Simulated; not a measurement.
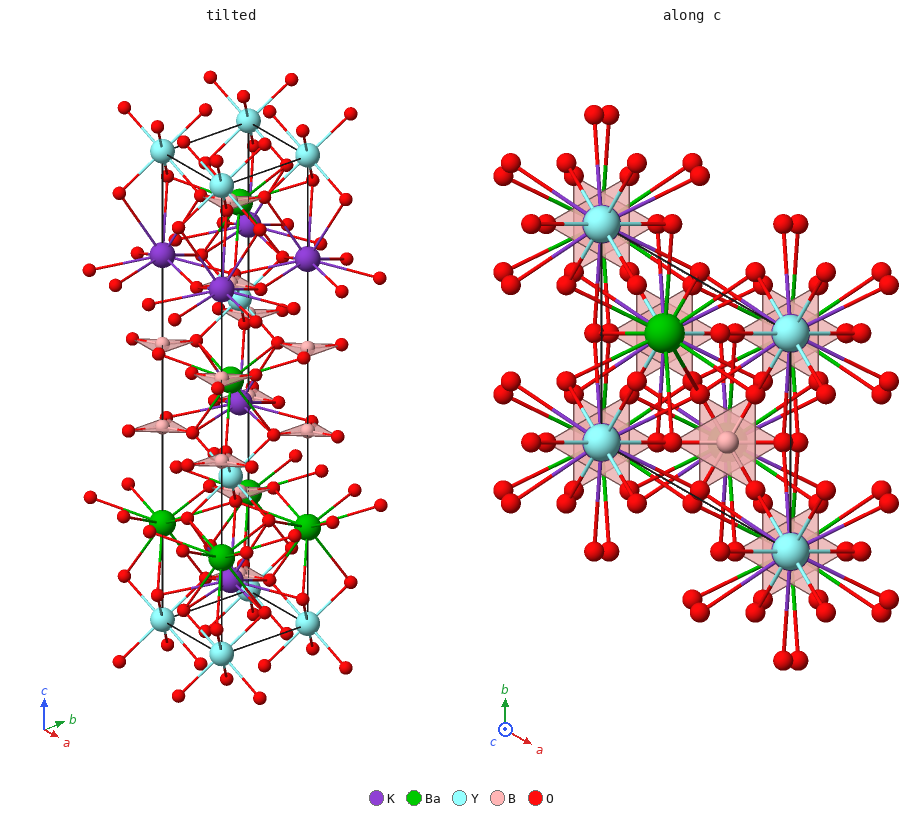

Polyhedral drawing of the structure, looking slightly off an axis and along the c axis. The frame is the conventional unit cell; atoms at its boundary are shown with their periodic copies. A few atoms beyond the faces are included.

The composition is KBaYB2O6.

What does the coordination shell of K look like?

Each K has nine O.

What is the coordination of Y?

Each Y has six O in a distorted octahedral arrangement.

What kind of network do the bonds form?

With all bonds counted the structure is a three-dimensional framework. Leaving out the bonds to Ba and K, what remains is YB2O6 layers parallel to (001).

Which coordination polyhedra are shown, and how do they join?

The polyhedra are BO3 triangles; they share no atoms with one another.

The starting point was a structure listed in the Materials Project. Earlier steps of the study may have refined or changed the cell and positions. A calculation with the program used it as input.

Time and hardware: a run of the calculation behind this (11 atoms in its input) took 5.2 min on one thread of Intel Xeon Platinum 8488C (Sapphire Rapids). The host was shared with other jobs. The program was a development build.
